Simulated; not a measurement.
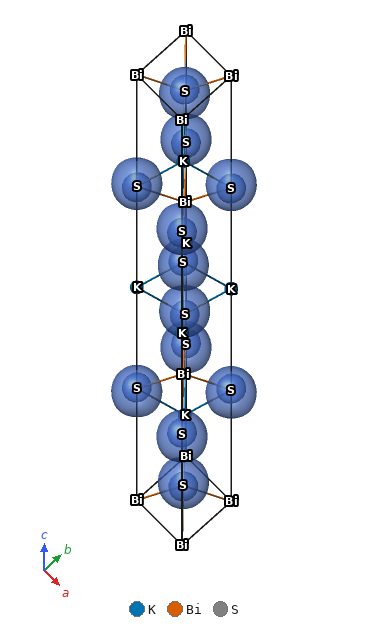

Figure 1: KBiS₂. Isosurface of the electron localisation function at 0.8 (blue), seen at an oblique angle. Only the valence region is drawn (cores and ρ < 0.01 e/Å³ removed). Sticks mark near contacts.

Space group R-3m; started from the measured structure prototype, which need not be the ambient phase.

All numbers below come from an electronic-structure code, DFT, HSE06, plane waves, PAW.

```xyz
12
Lattice="4.1293 0.0000 0.0000 -2.0646 3.5760 0.0000 0.0000 0.0000 22.1809" Properties=species:S:1:pos:R:3 pbc="T T T"
K     0.0000    2.3840    3.6969
K     0.0000    0.0000   11.0905
K     2.0647    1.1920   18.4840
Bi    0.0000    0.0000    0.0000
Bi    2.0647    1.1920    7.3936
Bi    0.0000    2.3840   14.7874
S     2.0647    1.1920    1.5706
S     0.0000    2.3840    8.9644
S     0.0000    0.0000   16.3580
S     0.0000    0.0000    5.8229
S     2.0647    1.1920   13.2165
S     0.0000    2.3840   20.6103
```

Question: Describe the localisation domains.

Answer: The surface consists of six regions wrapped around S (the valence shell of each), counted in one cell of 12 atoms. Any copies at cell faces, edges or corners count once.

Values along the shortest contacts:
Bi–S (2.85 Å): the ELF peaks at about 0.85 in the valence shell of S, 0.8 Å from its nucleus, and drops to about 0.30 between the two atoms. K–S (3.19 Å): the ELF peaks at about 0.90 in the valence shell of S, 0.9 Å from its nucleus, and drops to about 0.05 between the two atoms (a largely ionic contact).

The HSE06 single point behind this (4 atoms in its input) took 30 s of wall time on 4 threads of Arm Neoverse V2. Launch command: `dft run input.yaml --threads 4 --pin off --max-ram 3686MiB --backend cpu --events-out ev --progress --plain --runs-dir out`. The host was shared, and the program was a development build.
